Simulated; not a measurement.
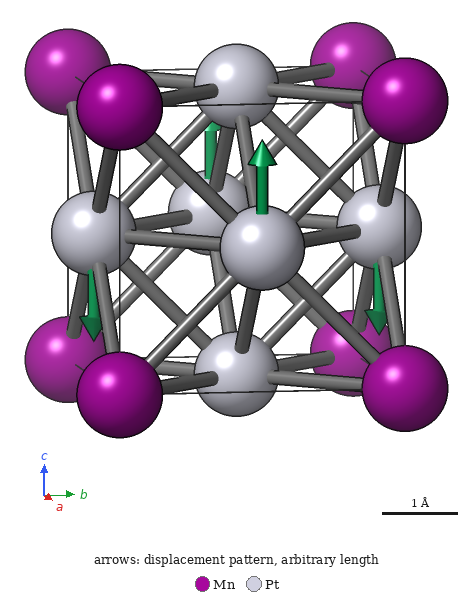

One vibrational mode of a crystal of MnPt3 at the zone centre. The green arrows are the displacements of the atoms (eigenvector over the root of the mass), of arbitrary overall length and sign. Style: ball-and-stick. Shown: the cell of the calculation, slightly off an axis.

Level of theory: DFT PBEsol, scalar-relativistic, plane waves, PAW.

The input:
```yaml
crystal:
  lattice:
    - [3.8732443647, 0.0, 0.0]
    - [0.0, 3.8732443647, 0.0]
    - [0.0, 0.0, 3.8732443647]
  atoms:
    - { symbol: Mn, position: [0.0, 0.0, 0.0], spin: 4.06 }
    - { symbol: Pt, position: [0.0, 0.5, 0.5], spin: 0.17 }
    - { symbol: Pt, position: [0.5, 0.0, 0.5], spin: 0.17 }
    - { symbol: Pt, position: [0.5, 0.5, 0.0], spin: 0.17 }
basis:
  ecutwfc: 420
kpoints:
  mp_grid: { grid: [12, 12, 12] }
hamiltonian:
  xc: pbesol
scf:
  occupations: { method: gaussian, width: 0.2 }
output:
  eigenvalues: true
  populations: true
magnetization:
  spin_polarized: true
phonons:
  method: dfpt
  eigenvectors: true
```

Launched with:
```bash
dft run input.yaml --threads 2 --pin off --max-ram 6144MiB --backend cpu --events-out ev --progress --plain --runs-dir out
```

The frequencies depend somewhat on the k-mesh and the smearing.

Q: What mode is this, and where does it lie in the spectrum?

A: This is the T₂u mode (triply degenerate; one member of the set is drawn) at 124 cm⁻¹, the lowest optical level, silent by symmetry (neither infrared- nor Raman-active). The Mn atoms stay at rest; all motion is along c; atoms of one kind move against one another, with no net shift of their sublattice.

The PBEsol phonon run behind this needed 3.2 min of wall time on 2 threads of Intel Xeon 6975P-C (Granite Rapids), with a peak memory of 3.6 GiB. The host was shared, and the program was a development build.
